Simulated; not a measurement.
System: Ag, space group P6_3/mmc (No. 194).

Structure:
```yaml
crystal:
  lattice:
    - [2.86416, 0.00000, 0.00000]
    - [-1.43208, 2.48044, 0.00000]
    - [0.00000, 0.00000, 4.70027]
  atoms:
    - { symbol: Ag, position: [0.33333, 0.66667, 0.25000] }
    - { symbol: Ag, position: [0.66667, 0.33333, 0.75000] }
```

Input of one of the runs behind the figure:
```
crystal:
  lattice:
    - [2.8641596313, 0.0, 0.0]
    - [-1.4320798157, 2.4804350012, 0.0]
    - [0.0, 0.0, 4.7002732257]
  atoms:
    - { symbol: Ag, position: [0.3333333333, 0.6666666667, 0.25] }
    - { symbol: Ag, position: [0.6666666667, 0.3333333333, 0.75] }
basis:
  ecutwfc: 420
kpoints:
  mp_grid: { grid: [18, 18, 10] }
hamiltonian:
  xc: pbesol
scf:
  occupations: { method: fermi_dirac, width: 0.15 }
output:
  eigenvalues: true
phonons:
  method: dfpt
  eigenvectors: true
```

Run as:
```bash
dft run input.yaml --threads 1 --pin off --max-ram 3072MiB --backend cpu --events-out ev --progress --plain --runs-dir out
```

Method: mode Grüneisen parameters, minus d ln(frequency) over d ln(volume), from cells at 0.98 and 1.02 times the rest volume with shape and atoms relaxed, modes matched by rank; plane waves with PAW datasets, Γ-centred k mesh. Level: PBEsol, no spin polarisation.

- wave cutoff: 420 eV
- k mesh: 18×18×10
- occupations: Fermi–Dirac
- smearing width: 0.15 eV
- phonon method: linear response
- q mesh: 1×1×1

Describe the result: the mode Grüneisen parameters against frequency.

They run from 2.13 to 2.75; none is negative, so every mode shown stiffens under compression.

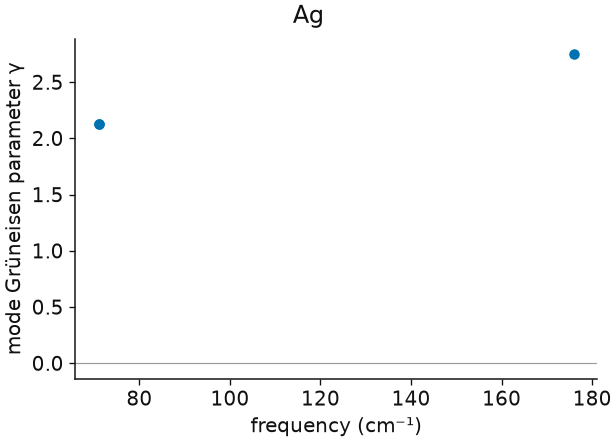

Keep in mind: metal sensitive to the k mesh.

Wall time of the runs: PBEsol fixed-volume relaxation (2 runs, 2 atoms), 13 s each; PBEsol cell relaxation (2 atoms), 15 s; PBEsol phonon run (3 runs), 57 to 58 s each. They ran on one thread of Intel Xeon 6975P-C (Granite Rapids). This isn't a like-for-like benchmark. The hosts were shared with other jobs. The program was a development build.
